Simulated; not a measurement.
**Cu: a failed or faulty run and its cure**

System: Cu (I4/mmm, 1 atom in the cell).
Method of run A: DFT r2SCAN, scalar-relativistic, plane waves, PAW, no spin polarisation.

The structure derives from a Materials Project entry. The run did not end well. Text and figures count atoms from 1; the logs count them from 0 in places.

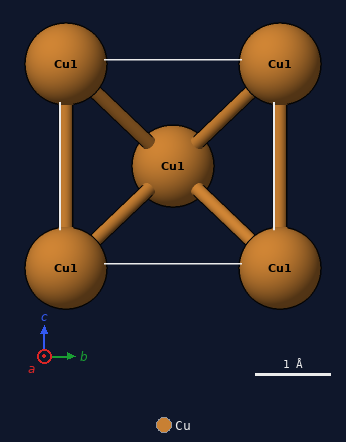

Fig. 1: The starting structure (ball-and-stick view of the cell 2 times as large as that of the calculation, set on its symmetry axes, along the a axis; atoms are numbered from 1 in the order of the input). An atom can appear more than once, as a periodic image.

Input file, run A:
```yaml
crystal:
  lattice:
    - [-1.44279332, 1.44279332, 1.37608145]
    - [1.44279332, -1.44279332, 1.37608145]
    - [1.44279332, 1.44279332, -1.37608145]
  atoms:
    - { symbol: Cu, position: [0.0069619972, -0.095549626, -0.0462522114] }
basis:
  ecutwfc: 500
kpoints:
  mp_grid: { grid: [10, 10, 10] }
hamiltonian:
  xc: r2scan
scf:
  occupations: { method: gaussian, width: 0.1 }
output:
  forces: true
  stress: true
  eigenvalues: true
relax:
  adjacent_minimum: "off"
  f_tol: 0.005
  max_steps: 1
  cell: { stress_tol: 0.05 }
```

Command:
```bash
dft run input.yaml --threads 1 --pin off --max-ram 2560MiB --backend cpu --events-out ev --progress --plain --runs-dir out
```

Hardware: 1 thread of Intel Xeon @ 2.50GHz (Skylake/Cascade Lake), 192 GiB of memory available, shared host.

Output, shortened to warnings, some set-up lines, iterations and results (run A):
```
Error: variable-cell relaxation did not converge after 1 steps: max|allowed force component| = 0.00e0 eV/Å (threshold 5.0e-3), largest principal stress residual = 6.12e-1 GPa on the free part of the cell (threshold 5.0e-2). Raise `relax.max_steps` over both its present limit and 1, loosen the thresholds, or start from a cell closer to the target (`relax.cell.p_target` or …
Basis set: ecut = 500 eV, 313 PW (Γ), exchange–correlation on 72×72×72 points (64 copies of the dense FFT grid, shifted against one another)
Symmetry: 16 space group operations
k-points: 102 of 1000
Initial density: superposition of atomic densities (neutral atoms: chi_scale 0, normalization atom), corrected by the library's trained network
[...]
SCF iter   1: F=—  HF=-6631.198259 eV  |F-HF|=—  |Δ(HF+E_count)|=         —  Δρ=3.85e-2  dr2=9.24e-2  dr2_τ=7.15e-4  ethr=1.77e-3  ⟨swp⟩=5.1  Hψ=7112  notcnv=0
SCF iter   2: F=—  HF=-6631.209855 eV  |F-HF|=—  |Δ(HF+E_count)|=   1.16e-2  Δρ=3.87e-2  dr2=9.28e-2  dr2_τ=9.97e-4  ethr=4.86e-4  ⟨swp⟩=2.4  Hψ=3265  notcnv=0  defer=41
SCF iter   3: F=—  HF=-6631.181557 eV  |F-HF|=—  |Δ(HF+E_count)|=   2.83e-2  Δρ=2.90e-3  dr2=5.23e-4  dr2_τ=6.04e-6  ethr=4.86e-4  ⟨swp⟩=2.1  Hψ=2348  notcnv=0  defer=41
SCF iter   4: F=—  HF=-6631.181545 eV  |F-HF|=—  |Δ(HF+E_count)|=   1.22e-5  Δρ=4.75e-4  dr2=2.10e-5  dr2_τ=7.21e-7  ethr=2.75e-6  ⟨swp⟩=2.5  Hψ=2372  notcnv=0  defer=41
SCF iter   5: F=—  HF=-6631.181549 eV  |F-HF|=—  |Δ(HF+E_count)|=   4.43e-6  Δρ=1.70e-4  dr2=1.75e-6  dr2_τ=4.42e-8  ethr=1.10e-7  ⟨swp⟩=1.8  Hψ=1742  notcnv=0  defer=41
SCF iter   6: F=—  HF=-6631.181549 eV  |F-HF|=—  |Δ(HF+E_count)|=   6.94e-7  Δρ=2.63e-5  dr2=4.49e-8  dr2_τ=8.84e-10  ethr=9.21e-9  ⟨swp⟩=2.0  Hψ=1964  notcnv=0  defer=41
SCF iter   7: F=—  HF=-6631.181549 eV  |F-HF|=—  |Δ(HF+E_count)|=   4.09e-9  Δρ=1.24e-6  dr2=3.82e-11  dr2_τ=1.70e-11  ethr=2.36e-10  ⟨swp⟩=2.2  Hψ=1843  notcnv=0  defer=41
SCF iter   8: F=-6631.181549 eV  HF=-6631.181549 eV  |F-HF|=6.37e-12  |Δ(HF+E_count)|=  1.01e-10  Δρ=3.76e-7  dr2=7.43e-12  dr2_τ=7.57e-14  ethr=1.00e-12  ⟨swp⟩=6.7  Hψ=6297  …
SCF 1 converged in 8 iterations: F = -6631.181549 eV  dr2 = 7.43e-12
relax step   1: F+E_penalty+E_count = -6631.18154865 eV  Δ(F+E_penalty+E_count) = +0.000e0 eV  max|allowed force component| = 0.000e0 eV/Å  Δτ_max = 0.0000 Å  P = +0.275 GPa  …
Step failed. What follows is not a result of the run: it is the report of the last solve that finished, which converged after 8 SCF iterations.
Free energy (F): -6631.181549 eV
Harris-Foulkes:  -6631.181549 eV  (|F-HF|=6.37e-12)
Internal energy: -6631.177177 eV  (E = F + TS)
E sigma→0 (E₀):  -6631.179363 eV
Entropy (-TS):   -0.004372 eV (-4.372 meV/atom)
Fermi energy:    17.239943 eV
--- Per-component energies (eV) ---
  E_band       = -375.695917
  E_kinetic    = 299.947710
  E_local      = -4004.422770  (includes V_loc(G=0)·N_el)
  E_nonlocal   = 395.387462
  E_hartree    = 1770.151348
  E_xc         = -83.910640
  E_vxc        = -124.834156  (∫ρ·V_xc dr)
  E_paw        = -1678.094683  (= ΣΔE_a)
  E_vpaw       = -491.060670  (= ΣTr[D̂ρ^β])
  E_aug_tail   = 0.000155  (compensation charges beyond the density's cutoff)
  E_vtau       = 8.983877  (kinetic-family band-sum trace: ∫τ·v_τ [+ j·A + Jᵃ·Aᵃ] dr)
  E_ewald      = -3329.934651
  E_core_change = -0.301108  (= ΣΔE_core)
  E_smearing   = -0.004372  (= −TS)
  E_closure    = 0.000000  (closes the sum)
  Σ components = -6631.181549   (vs F -6631.181549, Δ=0.00e0)
--- Forces (eV/Å), atoms counted from 1 ---
  atom   1  Cu    -0.00000000     0.00000000    -0.00000000
  max |Σ_I F_I| component: 3.03e-27 eV/Å
--- Stress (GPa, compression-positive) ---
        0.612212       0.000000       0.000000
        0.000000       0.612212       0.000000
        0.000000       0.000000      -0.400272
  P = ⅓ Tr σ = 0.2747 GPa (2.747 kbar)
End of that report.
Error: variable-cell relaxation did not converge after 1 steps: max|allowed force component| = 0.00e0 eV/Å (threshold 5.0e-3), largest principal stress residual = 6.12e-1 GPa on the free part of the cell (threshold 5.0e-2). Raise `relax.max_steps` over both its present limit and 1, loosen the …
```

> What went wrong, and how is the input to be mended?

The run did not converge: “variable-cell relaxation did not converge after 1 steps: max|allowed force component| = 0.00e0 eV/Å (threshold 5.0e-3), largest principal stress residual = 6.12e-1 GPa on the free part of the cell (threshold 5.0e-2). Raise `relax.max_steps` over both its present limit and 1, loosen the thresholds, or start from a cell closer to the target (`relax.cell.p_target` or `relax.cell.sigma_target`) …” Its last values aren't those of a finished run.

A run of the same system that converges differs from this input as follows (lines with − go, lines with + come):
```diff
-  max_steps: 1
+  max_steps: 100
```

Output, shortened to warnings, some set-up lines, iterations and results (run B):
```
Basis set: ecut = 500 eV, 313 PW (Γ), exchange–correlation on 72×72×72 points (64 copies of the dense FFT grid, shifted against one another)
Symmetry: 16 space group operations
k-points: 102 of 1000
Initial density: superposition of atomic densities (neutral atoms: chi_scale 0, normalization atom), corrected by the library's trained network
[...]
SCF iter   1: F=—  HF=-6631.198259 eV  |F-HF|=—  |Δ(HF+E_count)|=         —  Δρ=3.85e-2  dr2=9.24e-2  dr2_τ=7.15e-4  ethr=1.77e-3  ⟨swp⟩=5.1  Hψ=7112  notcnv=0
SCF iter   2: F=—  HF=-6631.209855 eV  |F-HF|=—  |Δ(HF+E_count)|=   1.16e-2  Δρ=3.87e-2  dr2=9.28e-2  dr2_τ=9.97e-4  ethr=4.86e-4  ⟨swp⟩=2.4  Hψ=3265  notcnv=0  defer=41
SCF iter   3: F=—  HF=-6631.181557 eV  |F-HF|=—  |Δ(HF+E_count)|=   2.83e-2  Δρ=2.90e-3  dr2=5.23e-4  dr2_τ=6.04e-6  ethr=4.86e-4  ⟨swp⟩=2.1  Hψ=2348  notcnv=0  defer=41
SCF iter   4: F=—  HF=-6631.181545 eV  |F-HF|=—  |Δ(HF+E_count)|=   1.22e-5  Δρ=4.75e-4  dr2=2.10e-5  dr2_τ=7.21e-7  ethr=2.75e-6  ⟨swp⟩=2.5  Hψ=2372  notcnv=0  defer=41
SCF iter   5: F=—  HF=-6631.181545 eV  |F-HF|=—  |Δ(HF+E_count)|=   4.39e-7  Δρ=1.70e-4  dr2=1.75e-6  dr2_τ=4.42e-8  ethr=1.10e-7  ⟨swp⟩=1.8  Hψ=1742  notcnv=0  defer=41
[... 44 lines ...]
SCF iter   4: F=—  HF=-6631.183928 eV  |F-HF|=—  |Δ(HF+E_count)|=   6.10e-7  Δρ=1.23e-5  dr2=1.98e-9  dr2_τ=4.53e-9  ethr=2.97e-10  ⟨swp⟩=2.0  Hψ=1989  notcnv=0
SCF iter   5: F=—  HF=-6631.183928 eV  |F-HF|=—  |Δ(HF+E_count)|=   6.61e-8  Δρ=1.15e-6  dr2=4.44e-11  dr2_τ=3.64e-11  ethr=1.04e-11  ⟨swp⟩=2.1  Hψ=2219  notcnv=0
SCF iter   6: F=-6631.183928 eV  HF=-6631.183928 eV  |F-HF|=1.46e-11  |Δ(HF+E_count)|=  4.08e-10  Δρ=2.39e-7  dr2=1.66e-12  dr2_τ=8.61e-13  ethr=1.00e-12  ⟨swp⟩=5.0  Hψ=5551  …
SCF 7 converged in 6 iterations: F = -6631.183928 eV  dr2 = 1.66e-12
relax step   7: F+E_penalty+E_count = -6631.18392796 eV  Δ(F+E_penalty+E_count) = -9.016e-5 eV  max|allowed force component| = 0.000e0 eV/Å  Δτ_max = 0.0000 Å  P = -0.004 GPa …
basis re-selected at this cell: Δ(F+E_penalty+E_count) = -9.016e-5 eV, ΔP = +0.003 GPa vs the last step (what re-selecting the basis moved, of the pressure what is left beyond the Pulay correction that the steps carried, after the strain that the cell walked since its last selection, with what the …
SCF converged after 6 iterations
Free energy (F): -6631.183928 eV
Harris-Foulkes:  -6631.183928 eV  (|F-HF|=1.46e-11)
Internal energy: -6631.180014 eV  (E = F + TS)
E sigma→0 (E₀):  -6631.181971 eV
Entropy (-TS):   -0.003914 eV (-3.914 meV/atom)
Fermi energy:    17.158173 eV
--- Per-component energies (eV) ---
  E_band       = -377.009027
  E_kinetic    = 299.943988
  E_local      = -4012.790295  (includes V_loc(G=0)·N_el)
  E_nonlocal   = 395.388358
  E_hartree    = 1773.683251
  E_xc         = -83.888065
  E_vxc        = -124.804904  (∫ρ·V_xc dr)
  E_paw        = -1678.114146  (= ΣΔE_a)
  E_vpaw       = -491.097841  (= ΣTr[D̂ρ^β])
  E_aug_tail   = 0.000157  (compensation charges beyond the density's cutoff)
  E_vtau       = 8.984997  (kinetic-family band-sum trace: ∫τ·v_τ [+ j·A + Jᵃ·Aᵃ] dr)
  E_ewald      = -3325.102154
  E_core_change = -0.301108  (= ΣΔE_core)
  E_smearing   = -0.003914  (= −TS)
  E_closure    = -0.000000  (closes the sum)
  Σ components = -6631.183928   (vs F -6631.183928, Δ=0.00e0)
--- Forces (eV/Å), atoms counted from 1 ---
  atom   1  Cu    -0.00000000     0.00000000     0.00000000
  max |Σ_I F_I| component: 2.27e-28 eV/Å
--- Stress (GPa, compression-positive) ---
        0.010292       0.000000       0.000000
        0.000000       0.010292       0.000000
        0.000000       0.000000      -0.032420
  P = ⅓ Tr σ = -0.0039 GPa (-0.039 kbar)
--- Relaxed structure (6 steps of the walk, 6 accepted, 1 SCFs on fresh bases) ---
  F+E_penalty+E_count = -6631.18392796 eV   max|allowed force component| = 0.000e0 eV/Å   (the final SCF, on the basis selected at the relaxed cell)
  cell:  # Å, volume = 11.4999 Å³
    - [-1.470191839529496, 1.470191839529496, 1.3301030771940714]
    - [1.470191839529496, -1.470191839529496, 1.3301030771940714]
[...]
```

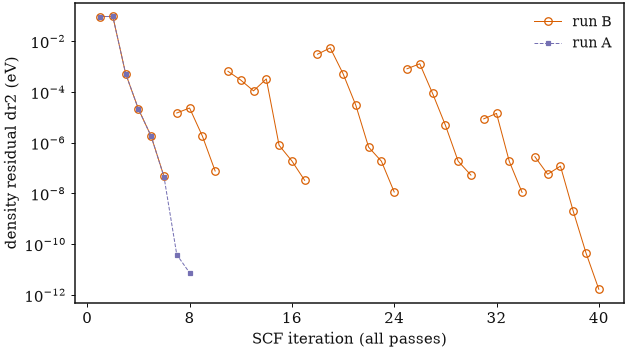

Fig. 2: Convergence of the two runs: density residual dr2 against the SCF iteration. A break in a curve parts two SCF passes. Run B takes 40 iterations in all, and run A stops after 8.

The two runs side by side:

```csv
quantity,run A,run B
outcome,not converged,converged
free energy per atom (eV),–,−6631.1839
gap on the mesh (eV),–,0.00
pressure (GPa),–,0.00
volume per atom (Å³),–,11.50
largest force (eV/Å),–,0.000
SCF iterations,–,40
irreducible k-points,–,102
wall time (shared host),5.8 s,26 s
```
